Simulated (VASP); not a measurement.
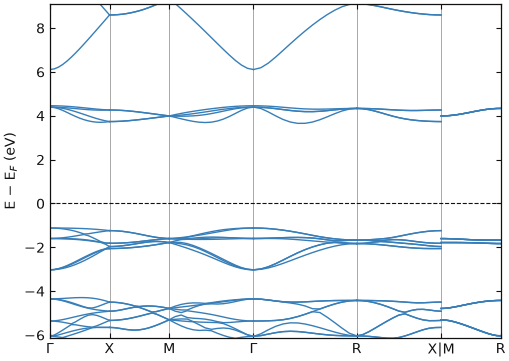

What does this figure show?

Band structure of MgO2, space group Pa-3, 12 atoms in the cell (cubic a = 4.829 Å). Method: MS2, VASP PAW PBE potentials, release 64 (Mg, O), no spin polarisation, no spin-orbit coupling, 6×6×6 k mesh, 520 eV cutoff (VASP). Energies are counted from the Fermi level.

The material is gapped. The gap along this path is 4.77 eV and indirect, from the valence-band top at Γ to the conduction-band bottom between Γ and R; the smallest direct gap is 4.89 eV, between Γ and X. At X the lowest conduction band lies only 0.08 eV higher. Two bands meet at the valence-band top at Γ: it is doubly degenerate (spin aside). The top valence band spans 0.6 eV and the lowest conduction band 0.7 eV. The direct gaps are 4.97 eV at X, 6.01 eV at R and 5.59 eV at M.

The PAW data sets were made with another functional. LDA, GGA and most meta-GGA functionals understate gaps. The cell is a database's computed one.

Cost: the MS2 band structure behind this (12 atoms in its input) took 12 min (wall time) on one MPI rank of Intel Xeon Platinum 8488C (Sapphire Rapids). Launch command: `mpirun -np 1 vasp_std > vasp.out`. The host was shared with other jobs, which can slow a run.
